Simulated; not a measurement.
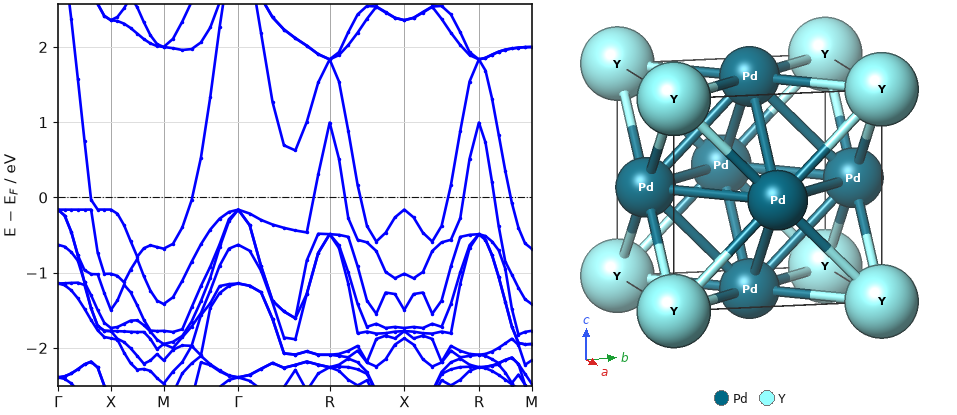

What does this figure show?

Band structure of YPd₃, space group Pm-3m (No. 221), 4 atoms in the cell, a database entry, rescaled, beside the structure. Method: DFT with r2SCAN, PAW plane waves, no spin polarisation, 8×8×8 k mesh, 500 eV cutoff. Energies are counted from the Fermi level. The path runs straight from each named point to the next.

A metal: 2 bands cross the Fermi level along this path. Bands cross the Fermi level on Γ–X, M–Γ, Γ–R, R–X, X–R and R–M, and not on X–M. At X the nearest levels lie 0.16 eV below and 2.36 eV above the Fermi level.

Cost: the run behind this (4 atoms in its input) needed 31 s of wall time on one thread (processor not recorded). The program was a development build.
